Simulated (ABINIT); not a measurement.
# PbS (Cmcm) in ABINIT: a series of runs

Aim: see how the results for PbS move with the level of theory and the settings. Levels: PBEsol, PBE, LDA. Tasks: single point.

Everything below comes from runs of ABINIT 10.8.3 (patched build). Logs are shortened: lines on timing, memory, paths and dates and some standing lists are left out, and cuts for length are marked. The log counts tension as positive stress, the text compression.

## (1) The structure

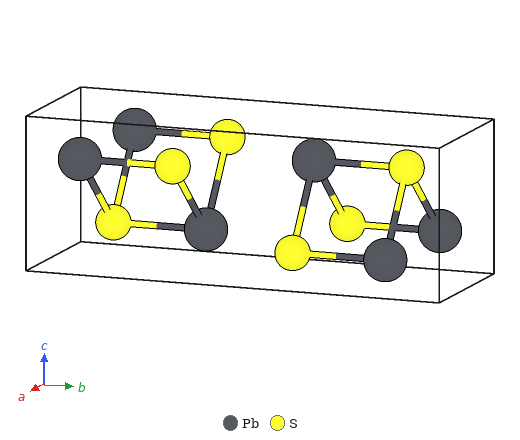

The structure, seen slightly off an axis (lead dark grey, sulfur yellow).

Measurements of this composition are mostly on another form, of space group No. 225.

## (2) Single point, PBEsol (cell relaxed)

Contents of run.abi:

```
# Pseudopotentials
pp_dirpath "./"
pseudos "Pb.upf, S.upf"

# Structure
acell 3*1.0 Angstrom
rprim
     2.0499487000    -5.8016706600     0.0000000000
     2.0499487000     5.8016706600     0.0000000000
     0.0000000000     0.0000000000     4.2354121300
ntypat 2
znucl 82 16
natom 4
typat 1 1 2 2
xred
     0.1268640600     0.8731359400     0.2500000000
     0.8731359400     0.1268640600     0.7500000000
     0.3589478000     0.6410522000     0.2500000000
     0.6410522000     0.3589478000     0.7500000000
chkprim 0
chksymtnons 0
tolsym 1.0e-6

# Plane-wave basis
ecut 28.0

# k points
kptopt 1
ngkpt 5 5 4
nshiftk 1
shiftk 0.0 0.0 0.0

# Exchange and correlation
ixc -116133

# Bands and occupations
nband 24
occopt 3
tsmear 0.05 eV

# SCF cycle
nstep 100
tolvrs 1.0e-10

# Output
iomode 3
prtwf 0
prtden 0
prteig 0
prtebands 0
enunit 2
```

Potentials or basis: PseudoDojo NC SR PBEsol v0.4.1 standard.

Command:

```sh
$ mpirun --bind-to none -np 4 abinit run.abi > log 2>&1
```

run.abo:

```text
.Version 10.8.3 of ABINIT
 Symmetries : space group Cm c m (# 63); Bravais oC (1-face-center ortho.)
================================================================================
 Values of the parameters that define the memory need of the present run
     intxc =       0    ionmov =       0      iscf =       7    lmnmax =       6
     lnmax =       6     mgfft =      60  mpssoang =       3    mqgrid =    3001
     natom =       4  nloc_mem =       1    nspden =       1   nspinor =       1
    nsppol =       1      nsym =       8    n1xccc =    2501    ntypat =       2
    occopt =       3   xclevel =       2
       mpw =        4823          nfft =      144000          nkpt =          27
================================================================================
================================================================================

--------------------------------------------------------------------------------
------------- Echo of variables that govern the present computation ------------
--------------------------------------------------------------------------------
 -outvars: echo values of preprocessed input variables --------
            acell      1.8897261259E+00  1.8897261259E+00  1.8897261259E+00 Bohr
              amu      2.07200000E+02  3.20660000E+01
          chkprim           0
      chksymtnons           0
             ecut      2.80000000E+01 Hartree
           enunit           2
              ixc     -116133
         kptrlatt        5    0    0      0    5    0      0    0    4
          kptrlen      3.20150758E+01
            natom           4
            nband          24
            ngfft          60      60      40
             nkpt          27
            nstep         100
             nsym           8
           ntypat           2
           occopt           3
           prtden           0
        prtebands           0
           prteig           0
            prtwf           0
            rprim      2.0499487000E+00 -5.8016706600E+00  0.0000000000E+00
                       2.0499487000E+00  5.8016706600E+00  0.0000000000E+00
                       0.0000000000E+00  0.0000000000E+00  4.2354121300E+00
          spgroup          63
           tolsym      1.00000000E-06
           tolvrs      1.00000000E-10
           tsmear      1.83746611E-03 Hartree
            typat      1  1  2  2
           xangst      2.0499487000E+00  4.3296236706E+00  1.0588530325E+00
                       2.0499487000E+00 -4.3296236706E+00  3.1765590975E+00
                       2.0499487000E+00  1.6366768205E+00  1.0588530325E+00
                       2.0499487000E+00 -1.6366768205E+00  3.1765590975E+00
            xcart      3.8738416152E+00  8.1818029656E+00  2.0009422390E+00
                       3.8738416152E+00 -8.1818029656E+00  6.0028267170E+00
                       3.8738416152E+00  3.0928709474E+00  2.0009422390E+00
                       3.8738416152E+00 -3.0928709474E+00  6.0028267170E+00
             xred      1.2686406000E-01  8.7313594000E-01  2.5000000000E-01
                       8.7313594000E-01  1.2686406000E-01  7.5000000000E-01
                       3.5894780000E-01  6.4105220000E-01  2.5000000000E-01
                       6.4105220000E-01  3.5894780000E-01  7.5000000000E-01
            znucl       82.00000   16.00000

================================================================================

 chkinp: Checking input parameters for consistency.

================================================================================
== DATASET  1 ==================================================================

--- !DatasetInfo
iteration_state: {dtset: 1, }
dimensions: {natom: 4, nkpt: 27, mband: 24, nsppol: 1, nspinor: 1, nspden: 1, mpw: 4823, }
cutoff_energies: {ecut:  28.0, pawecutdg:  -1.0, }
electrons: {nelect:   4.00000000E+01, charge:   0.00000000E+00, occopt:   3.00000000E+00, tsmear:   1.83746611E-03, }
meta: {optdriver: 0, ionmov: 0, optcell: 0, iscf: 7, paral_kgb: 0, }
...

 Real(R)+Recip(G) space primitive vectors, cartesian coordinates (Bohr,Bohr^-1):
 R(1)=  3.8738416-10.9635686  0.0000000  G(1)=  0.1290708 -0.0456056  0.0000000
 R(2)=  3.8738416 10.9635686  0.0000000  G(2)=  0.1290708  0.0456056  0.0000000
 R(3)=  0.0000000  0.0000000  8.0037690  G(3)=  0.0000000  0.0000000  0.1249411
 Unit cell volume ucvol=  6.7985820E+02 bohr^3
 Angles (23,13,12)=  9.00000000E+01  9.00000000E+01  1.41079535E+02 degrees

 getcut: wavevector=  0.0000  0.0000  0.0000  ngfft=  60  60  40
         ecut(hartree)=     28.000   => boxcut(ratio)=   2.09808

--- Pseudopotential description ------------------------------------------------
- pspini: atom type   1  psp file is ./Pb.upf
[... 58 lines left out ...]
- [  1.2686E-01,   8.7314E-01,   2.5000E-01, Pb]
- [  8.7314E-01,   1.2686E-01,   7.5000E-01, Pb]
- [  3.5895E-01,   6.4105E-01,   2.5000E-01,  S]
- [  6.4105E-01,   3.5895E-01,   7.5000E-01,  S]
cartesian_forces: # hartree/bohr
- [ -1.47454412E-22,  -6.65736308E-06,  -9.36331201E-31, ]
- [ -7.27163636E-22,   6.65736308E-06,   4.43525306E-31, ]
- [  5.11803874E-22,   9.36815450E-06,   2.46402948E-31, ]
- [  3.62814174E-22,  -9.36815450E-06,   2.46402948E-31, ]
force_length_stats: {min:   6.65736308E-06, max:   9.36815450E-06, mean:   8.01275879E-06, }
...

 Integrated electronic density in atomic spheres:
 ------------------------------------------------
 Atom  Sphere_radius  Integrated_density
    1        2.00000         10.04753752
    2        2.00000         10.04753752
    3        2.00000          3.83212204
    4        2.00000          3.83212204
================================================================================

 ----iterations are completed or convergence reached----

 Mean square residual over all n,k,spin=   14.918E-08; max=  23.401E-06
 reduced coordinates (array xred) for    4 atoms
       0.126864060000      0.873135940000      0.250000000000
       0.873135940000      0.126864060000      0.750000000000
       0.358947800000      0.641052200000      0.250000000000
       0.641052200000      0.358947800000      0.750000000000
 rms dE/dt=  7.2747E-05; max dE/dt=  1.0271E-04; dE/dt below (all hartree)
    1      -0.000072988457      0.000072988457      0.000000000000
    2       0.000072988457     -0.000072988457     -0.000000000000
    3       0.000102708405     -0.000102708405      0.000000000000
    4      -0.000102708405      0.000102708405      0.000000000000

 cartesian coordinates (angstrom) at end:
    1      2.04994870000000     4.32962367057904     1.05885303250000
    2      2.04994870000000    -4.32962367057904     3.17655909750000
    3      2.04994870000000     1.63667682053690     1.05885303250000
    4      2.04994870000000    -1.63667682053690     3.17655909750000

 cartesian forces (hartree/bohr) at end:
    1     -0.00000000000000    -0.00000665736308    -0.00000000000000
    2     -0.00000000000000     0.00000665736308     0.00000000000000
    3      0.00000000000000     0.00000936815450     0.00000000000000
    4      0.00000000000000    -0.00000936815450     0.00000000000000
 frms,max,avg= 4.6918866E-06 9.3681545E-06   0.000E+00  0.000E+00  0.000E+00 h/b

 cartesian forces (eV/Angstrom) at end:
    1     -0.00000000000000    -0.00034233537365    -0.00000000000000
    2     -0.00000000000000     0.00034233537365     0.00000000000000
    3      0.00000000000000     0.00048172987329     0.00000000000000
    4      0.00000000000000    -0.00048172987329     0.00000000000000
 frms,max,avg= 2.4126651E-04 4.8172987E-04   0.000E+00  0.000E+00  0.000E+00 e/A
 length scales=  1.889726125908  1.889726125908  1.889726125908 bohr
              =  1.000000000000  1.000000000000  1.000000000000 angstroms
 Fermi (or HOMO) energy (hartree) =   0.17299   Average Vxc (hartree)=  -0.37951
 Eigenvalues (hartree) for nkpt=  27  k points:
 kpt#   1, nband= 24, wtk=  0.01000, kpt=  0.0000  0.0000  0.0000 (reduced coord)
  -0.44936   -0.44499   -0.44468   -0.44345   -0.44220   -0.44178   -0.44168   -0.44168
  -0.44144   -0.43898   -0.33392   -0.26039   -0.09443   -0.06351   -0.01434    0.03622
   0.06327    0.08470    0.09515    0.13149    0.31994    0.32022    0.33542    0.35675
      occupation numbers for kpt#   1
   2.00000    2.00000    2.00000    2.00000    2.00000    2.00000    2.00000    2.00000
   2.00000    2.00000    2.00000    2.00000    2.00000    2.00000    2.00000    2.00000
   2.00000    2.00000    2.00000    2.00000    0.00000    0.00000    0.00000    0.00000
 prteigrs : prtvol=0 or 1, do not print more k-points.

 Fermi (or HOMO) energy (eV) =   4.70735   Average Vxc (eV)= -10.32702
 Eigenvalues (   eV  ) for nkpt=  27  k points:
 kpt#   1, nband= 24, wtk=  0.01000, kpt=  0.0000  0.0000  0.0000 (reduced coord)
 -12.22773  -12.10884  -12.10043  -12.06683  -12.03294  -12.02141  -12.01871  -12.01860
 -12.01223  -11.94516   -9.08638   -7.08546   -2.56965   -1.72826   -0.39034    0.98557
   1.72160    2.30477    2.58916    3.57792    8.70611    8.71366    9.12735    9.70756
 prteigrs : prtvol=0 or 1, do not print more k-points.

--- !EnergyTerms
iteration_state     : {dtset: 1, }
comment             : Components of total free energy in Hartree
kinetic             :  7.67904775799761E+01
hartree             :  3.00283467091166E+01
xc                  : -4.59264997482331E+01
Ewald energy        : -1.12142702349282E+02
psp_core            :  6.24190811772226E+00
local_psp           : -9.19328538502425E+01
non_local_psp       : -2.57051521250507E+01
internal            : -1.62646475665993E+02
'-kT*entropy'       : -7.04373610402253E-08
total_energy        : -1.62646475736431E+02
total_energy_eV     : -4.42583607281159E+03
band_energy         : -9.52334821369948E+00
...

 Cartesian components of stress tensor (hartree/bohr^3)
  sigma(1 1)=  2.44951841E-07  sigma(3 2)=  0.00000000E+00
  sigma(2 2)=  2.29241747E-07  sigma(3 1)=  0.00000000E+00
  sigma(3 3)=  5.37423963E-08  sigma(2 1)=  0.00000000E+00

-Cartesian components of stress tensor (GPa)         [Pressure= -5.1775E-03 GPa]
- sigma(1 1)=  7.20673196E-03  sigma(3 2)=  0.00000000E+00
- sigma(2 2)=  6.74452505E-03  sigma(3 1)=  0.00000000E+00
- sigma(3 3)=  1.58115589E-03  sigma(2 1)=  0.00000000E+00

== END DATASET(S) ==============================================================
================================================================================

 -outvars: echo values of variables after computation  --------
            acell      1.8897261259E+00  1.8897261259E+00  1.8897261259E+00 Bohr
           etotal     -1.6264647574E+02
            fcart     -1.4745441166E-22 -6.6573630781E-06 -9.3633120106E-31
                      -7.2716363565E-22  6.6573630781E-06  4.4352530576E-31
                       5.1180387355E-22  9.3681545026E-06  2.4640294765E-31
                       3.6281417376E-22 -9.3681545026E-06  2.4640294765E-31
            rprim      2.0499487000E+00 -5.8016706600E+00  0.0000000000E+00
                       2.0499487000E+00  5.8016706600E+00  0.0000000000E+00
                       0.0000000000E+00  0.0000000000E+00  4.2354121300E+00
           strten      2.4495184069E-07  2.2924174688E-07  5.3742396327E-08
                       0.0000000000E+00  0.0000000000E+00  0.0000000000E+00
           xangst      2.0499487000E+00  4.3296236706E+00  1.0588530325E+00
                       2.0499487000E+00 -4.3296236706E+00  3.1765590975E+00
                       2.0499487000E+00  1.6366768205E+00  1.0588530325E+00
                       2.0499487000E+00 -1.6366768205E+00  3.1765590975E+00
             xred      1.2686406000E-01  8.7313594000E-01  2.5000000000E-01
                       8.7313594000E-01  1.2686406000E-01  7.5000000000E-01
                       3.5894780000E-01  6.4105220000E-01  2.5000000000E-01
                       6.4105220000E-01  3.5894780000E-01  7.5000000000E-01
 Calculation completed.
```

It took 41 s on 4 MPI ranks of Arm Neoverse V1, shared host; peak memory 0.44 GiB.

What came out:

```
Free energy                                           : -4425.8361 eV
Pressure                                              : 0.0 GPa
Band gap on the k mesh                                : 1.07 eV, direct
Valence electrons inside the program's atomic spheres : Pb 10.05; S 3.83
```

Levels at points of the mesh, in eV from the valence-band top:
```csv
k point,band 18,band 19,band 20,band 21,band 22,band 23
"(0.00, 0.00, 0.00)",-1.87,-1.59,-0.60,4.53,4.54,4.95
"(0.00, 0.00, 0.50)",-1.18,-0.05,-0.05,1.67,1.67,2.65
```

Caveat: spin-orbit coupling is left out, which moves the levels of the heavy elements; an odd mesh through Γ misses points on the zone boundary, where band edges often lie.

## (3) Single point, PBE, spin-orbit coupling, no magnetisation

Contents of run.abi:

```
# Pseudopotentials
pp_dirpath "./"
pseudos "Pb.upf, S.upf"

# Structure
acell 6.3420691685 6.3420691685 4.27932094 Angstrom
rprim
     0.3279612126    -0.9446911892     0.0000000000
     0.3279612126     0.9446911892     0.0000000000
     0.0000000000     0.0000000000     1.0000000000
ntypat 2
znucl 82 16
natom 4
typat 1 1 2 2
xred
     0.1305633500     0.8694366500     0.2500000000
     0.8694366500     0.1305633500     0.7500000000
     0.3547970900     0.6452029100     0.2500000000
     0.6452029100     0.3547970900     0.7500000000
chkprim 0
chksymtnons 0
tolsym 1.0e-6

# Plane-wave basis
ecut 24.0

# k points
kptopt 1
ngkpt 5 5 4
nshiftk 1
shiftk 0.0 0.0 0.0

# Exchange and correlation
ixc 11

# Bands and occupations
nband 48
occopt 3
tsmear 0.05 eV

# Spin
nspinor 2
nspden 1
so_psp 2*1

# SCF cycle
nstep 100
tolvrs 1.0e-10

# Output
iomode 3
prtwf 0
prteig 0
prtebands 0
enunit 2
prtden 1
prtvha 1
prtvclmb 1
prtpot 1
```

Potentials or basis: PseudoDojo NC FR PBE v0.4 standard.

Command:

```sh
$ mpirun --bind-to none -np 4 abinit run.abi > log 2>&1
```

Wall time 3.5 min (4 MPI ranks of Arm Neoverse V1, shared host); peak memory 0.48 GiB.

Results (log left out):

```
Free energy                                           : -4424.7549 eV
Pressure                                              : 0.6 GPa
Largest force                                         : 0.046 eV/Å
Band gap on the k mesh                                : 1.02 eV, direct
Valence electrons inside the program's atomic spheres : Pb 10.06; S 3.85
```

Forces on the atoms (eV/Å):
```
Pb   0.000  0.046  0.000
Pb   0.000 -0.046  0.000
S    0.000 -0.044  0.000
S    0.000  0.044  0.000
```

Stress tensor (GPa, compression positive):
```
0.67 0.00 0.00
0.00 0.62 0.00
0.00 0.00 0.48
```

Levels at points of the mesh, in eV from the valence-band top:
```tsv
k point	band 38	band 39	band 40	band 41	band 42	band 43
(0.00, 0.00, 0.00)	-1.39	-0.45	-0.45	3.89	3.89	4.28
(0.00, 0.00, 0.50)	-0.06	-0.06	-0.06	1.52	1.52	1.52
```

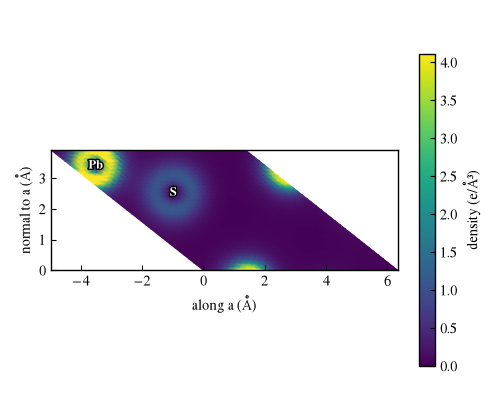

Electron density as the program wrote it (valence pseudo-density) in the ab plane at z = 0.250 (fractional), which holds Pb and S.

Caveat: the cutoff is short for stress, so the pressure is rough; an odd mesh through Γ misses points on the zone boundary, where band edges often lie. As with any semilocal functional, this PBE gap is likely too small.

(Continued in part 2 of 2.)
